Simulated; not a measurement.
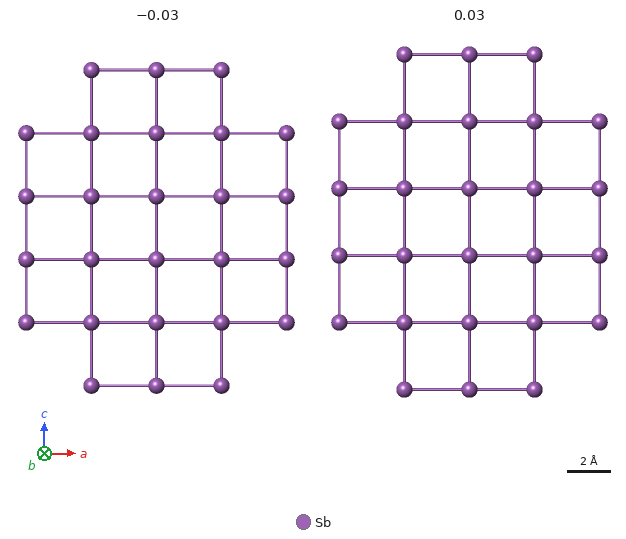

Crystalline Sb (set up in Pm-3m), under strain along c alone (the other axes held, atoms fixed by symmetry), with energies (extrapolated to zero smearing) counted from the relaxed crystal, which is the row at zero. The picture shows the first and the last member. The picture is a ball-and-stick view of the cell of the calculation, repeated 2 × 1 × 3 with one cell outlined, seen along the b axis.

Computed with an electronic-structure code: DFT PBEsol, scalar-relativistic, plane waves, PAW. (plane-wave cutoff 420 eV; k-point mesh 18 × 18 × 18; occupations gaussian; smearing width 0.1 eV; no spin polarisation)

| strain | energy (meV/atom) | a (Å) | c (Å) |
| --- | --- | --- | --- |
| −0.03 | 14.10 | 3.062 | 2.970 |
| −0.02 | 6.11 | 3.062 | 3.001 |
| −0.01 | 1.42 | 3.062 | 3.031 |
| 0.0 | 0.00 | 3.062 | 3.062 |
| 0.01 | ? | ? | ? |
| 0.02 | 4.60 | 3.062 | 3.123 |
| 0.03 | 10.42 | 3.062 | 3.154 |

Estimate the missing row from the others, and compare with the calculation.

A parabola through three neighbouring rows (0.0, 0.02, 0.03) gives, with Lagrange weights, (0.3333)(0.00) + (1.0000)(4.60) + (−0.3333)(10.42) = 1.13 meV/atom. The calculation gives 1.09 meV/atom (a = 3.062 Å, c = 3.092 Å). The estimate is 0.04 meV/atom too high. From the first member to the last: Sb–Sb 2.970 → 3.154 Å.

The whole series:

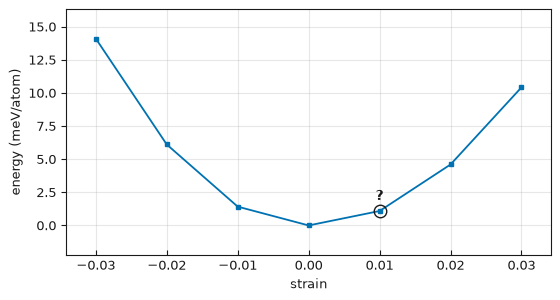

Each member starts from this one structure; whether another phase lies lower wasn't checked.

Timing: 7 of the runs behind this (PBEsol single point) took 3.8 to 12 s of wall time each (median 11 s), on one thread of Arm Neoverse V1 or Arm Neoverse V2. Launch command: `dft run input.yaml --threads 1 --pin off --max-ram 2560MiB --backend cpu --events-out ev --progress --plain --runs-dir out`. The hosts were shared, so the times are rough. The program was a development build.
